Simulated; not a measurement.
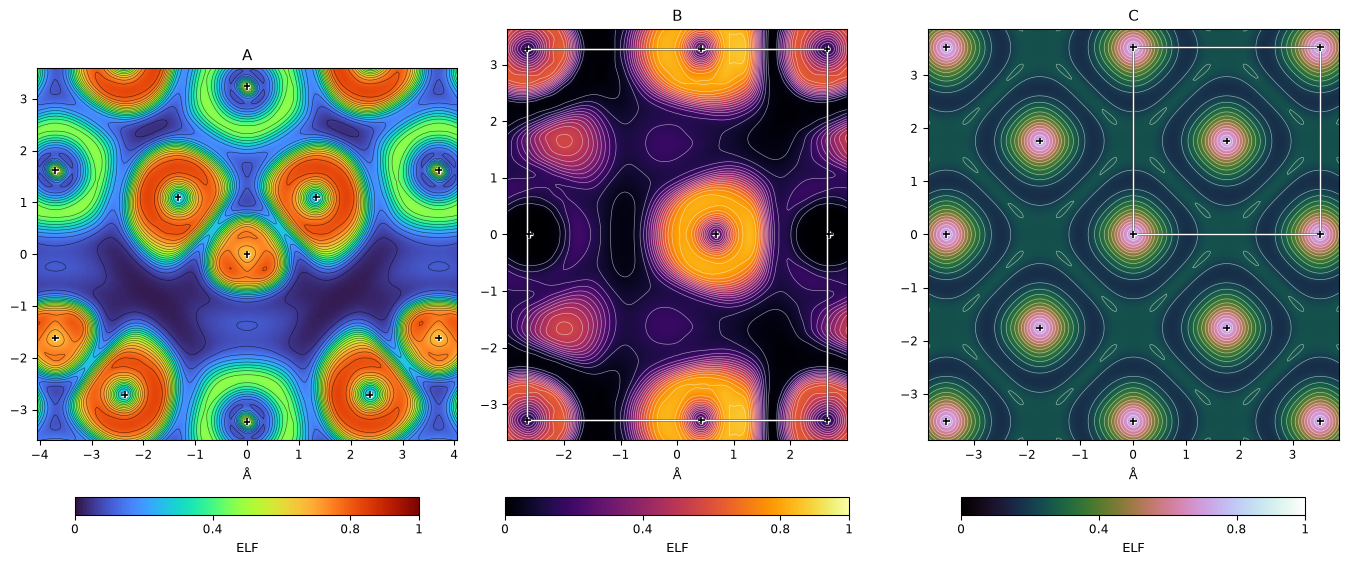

The electron localisation function of 3 systems, each on a plane through atoms (crosses mark nuclei in the plane).

All numbers below come from an electronic-structure code, DFT PBE, scalar-relativistic, plane waves, PAW.

System 1: VBiO₄, the (010) plane of the conventional cell. Space group I4₁/amd; computed without spin polarisation.

```xyz
24
Lattice="7.3989 0.0000 0.0000 0.0000 7.3989 0.0000 0.0000 0.0000 6.4729" Properties=species:S:1:pos:R:3 pbc="T T T"
V     0.0000    0.0000    3.2364
V     3.6995    3.6995    0.0000
V     3.6995    0.0000    1.6182
V     0.0000    3.6995    4.8546
Bi    0.0000    3.6995    1.6182
Bi    3.6995    0.0000    4.8546
Bi    0.0000    0.0000    0.0000
Bi    3.6995    3.6995    3.2364
O     0.0000    6.0646    2.1417
O     3.6995    2.3651    5.3782
O     5.0338    0.0000    0.5235
O     1.3343    3.6995    3.7600
O     0.0000    1.3343    2.1417
O     3.6995    5.0338    5.3782
O     2.3651    0.0000    0.5235
O     6.0646    3.6995    3.7600
O     3.6995    1.3343    2.7129
O     0.0000    5.0338    5.9493
O     1.3343    0.0000    4.3311
O     5.0338    3.6995    1.0947
O     0.0000    2.3651    5.9493
O     3.6995    6.0646    2.7129
O     2.3651    3.6995    1.0947
O     6.0646    0.0000    4.3311
```

System 2: NaZn₇O₈ (cell with a defect), the (001) plane of the calculation cell. The program warned that a starting moment wasn't kept; spin-polarised, but the moments vanished.

System 3: Ni, the (100) plane of the conventional cell. Space group Fm-3m; a generated structure, not necessarily the stable one; spin-polarised.

```cif
data_structure
_symmetry_space_group_name_H-M 'P 1'
_symmetry_Int_Tables_number 1
_cell_length_a 3.5185
_cell_length_b 3.5185
_cell_length_c 3.5185
_cell_angle_alpha 90.000
_cell_angle_beta 90.000
_cell_angle_gamma 90.000
_cell_volume 43.56
loop_
_atom_site_label
_atom_site_type_symbol
_atom_site_fract_x
_atom_site_fract_y
_atom_site_fract_z
_atom_site_occupancy
Ni1 Ni 0.00000 0.00000 0.00000 1
Ni2 Ni 0.50000 0.50000 0.00000 1
Ni3 Ni 0.50000 0.00000 0.50000 1
Ni4 Ni 0.00000 0.50000 0.50000 1
```

Which map belongs to which system?

Answer. Panel A is system 1, VBiO₄: the plane holds V, Bi and O. V–O (1.73 Å): the ELF peaks at about 0.80 in the valence shell of O, 0.5 Å from its nucleus, and is about 0.30 at the midpoint; no localised pair shows between them. Panel B is system 2, NaZn₇O₈: the plane holds Na, Zn and O. Zn–O (2.00 Å): the ELF peaks at about 0.85 in the valence shell of O, 0.6 Å from its nucleus, and is about 0.25 at the midpoint (no shared electron pair shows on this line). Panel C is system 3, Ni: the plane holds Ni. Ni–Ni (2.49 Å): the ELF is about 0.25 at the midpoint (no localised pair shows between them).

Wall-clock times: PBE cell relaxation (2 runs), 19 to 82 s each on 1 to 4 threads; PBE relaxation (16 atoms), 2.1 min on 2 threads. They ran on various AMD EPYC and Intel Xeon processors. Launch command of the longest: `dft run input.yaml --threads 2 --pin off --max-ram 5120MiB --backend cpu --events-out ev --progress --plain --runs-dir out`. Each time covers all that its run computed. The hosts were shared, and the program was a development build.
